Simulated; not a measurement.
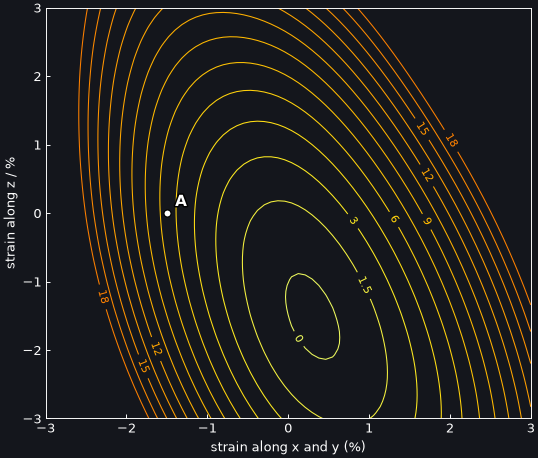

Si (I4_1/amd, No. 141; 2 atoms in the cell). 
- The cell is strained homogeneously, by one strain along x and y and another along z, with fractional coordinates fixed (x along [1 0 0], z along [0 0 1] of the conventional cell).
- Coordinates scanned: (1) strain along x and y; (2) strain along z.
- The scan uses a 5 × 5 grid.
- Energies are in meV/atom, from the lowest grid point.
- The reference cell is the one listed in the database, not relaxed at this level.
- Theory: DFT LDA, scalar-relativistic, plane waves, PAW. Settings: cutoff 420 eV, k-mesh 20×20×20, gaussian smearing 0.15 eV, no spin polarisation.

The picture shows contour lines labelled in meV/atom (none above 18), the point A. Between grid points the surface is interpolated.

### Which way does the force act at A, and how strong is it?

A, at strain along x and y = −1.5 %, strain along z = 0.0 %, is not a stationary point. The computed force is 8.3 meV/atom for each 1 % towards larger values of strain along x and y and 0.24 meV/atom for each 1 % towards larger values of strain along z.
